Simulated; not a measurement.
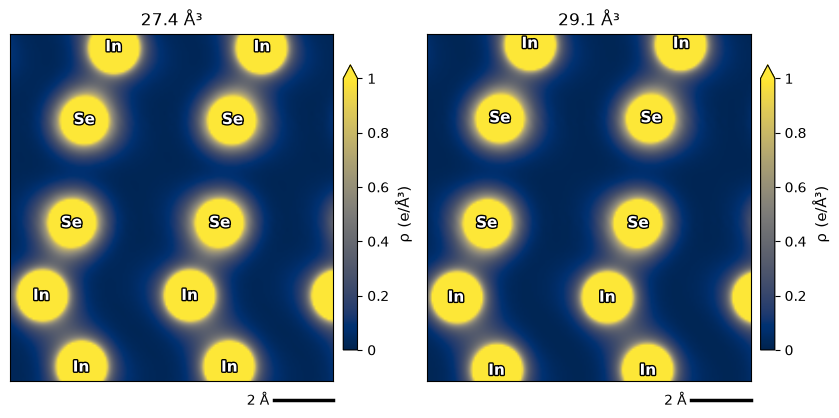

InSe. The valence charge density (pseudo) of cells scaled evenly to different volumes (given per atom above each panel), on the (11̄0) plane of each (indices in the axes of the cell below), at one length scale and on one colour scale.

A structure from a database of computed crystals, not necessarily the ambient phase.

These are results of Kohn-Sham DFT of a periodic cell, PBEsol, built-in PAW, not measurements.

The largest cell:

```xyz
4
Lattice="5.8650 -2.0683 0.0000 5.8650 2.0683 0.0000 -1.7346 0.0000 4.8029" Properties=species:S:1:pos:R:3 pbc="T T T"
In   10.3373    0.0000    0.2250
In   -0.3420    0.0000    4.5780
Se    6.5923    0.0000    3.2130
Se    3.4030    0.0000    1.5900
```

| volume (Å³/atom) | In–Se contact in the plane (Å) | ρ at its midpoint (e/Å³) | pressure (GPa) | gap on the mesh (eV) | 
| --- | --- | --- | --- | --- |
| 27.42 | 2.654 | 0.398 | 1.0 | 1.15 | 
| 27.99 | 2.673 | ? | ? | ? | 
| 29.13 | 2.708 | 0.366 | −2.1 | 1.04 | 

Question: What values belong in the row with question marks?

Answer: Over the known rows ln ρ falls by 1.55 per Å of In–Se distance (the line through the two), which gives 0.386 e/Å³ at 2.673 Å; the calculation gives 0.387 e/Å³. For the pressure, a straight line in volume between the neighbouring rows gives 0.0 GPa; the calculation gives −0.1. For the gap on the mesh, a straight line in volume between the neighbouring rows gives 1.11 eV; the calculation gives 1.11.

Timing: 3 timed runs behind this (PBEsol single point; inputs of 4 atoms) took 14 to 16 s of wall time each, on one thread of Intel Xeon at 2.3 GHz. Launch command: `dft run input.yaml --threads 1 --pin off --max-ram 3584MiB --backend cpu --events-out ev --progress --plain --runs-dir out`. The hosts were shared, so the times are rough. The program was a development build.
